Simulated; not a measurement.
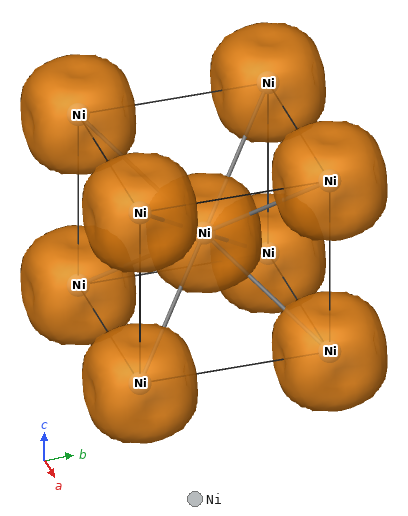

The picture shows: Ni. Isosurface of the spin density (up minus down) at +0.03 e/Å³ (orange), seen at an oblique angle. Sticks mark near contacts.

Space group Im-3m; a cell that goes back to a database of computed crystals (as listed there, or changed since), not necessarily the ambient phase; spin-polarised.

Level of theory: DFT r2SCAN, scalar-relativistic, plane waves, PAW.

In a PAW calculation such maps are meaningful between the atoms, not at the nuclei.

```cif
data_structure
_symmetry_space_group_name_H-M 'P 1'
_symmetry_Int_Tables_number 1
_cell_length_a 2.7661
_cell_length_b 2.7661
_cell_length_c 2.7661
_cell_angle_alpha 90.000
_cell_angle_beta 90.000
_cell_angle_gamma 90.000
_cell_volume 21.16
loop_
_atom_site_label
_atom_site_type_symbol
_atom_site_fract_x
_atom_site_fract_y
_atom_site_fract_z
_atom_site_occupancy
Ni1 Ni 0.00000 0.00000 0.00000 1
Ni2 Ni 0.50000 0.50000 0.50000 1
```

**Which atoms carry the moments, and with what signs?**

The largest spin moments sit on Ni: +0.7 μB (×2) in one cell of 2 atoms: parallel main moments, as they must be, since the calculation's own cell holds one magnetic site. The cell of the calculation (1 atoms) carries 0.6 μB of net spin moment.

The r2SCAN single point behind this took 3.5 min of wall time on one thread of Intel Xeon at 2.5 GHz (Skylake/Cascade Lake), with a peak memory of 0.67 GiB. The command was `dft run input.yaml --threads 1 --pin off --max-ram 2560MiB --backend cpu --events-out ev --progress --plain --runs-dir out`. The host was shared with other jobs. The program was a development build.
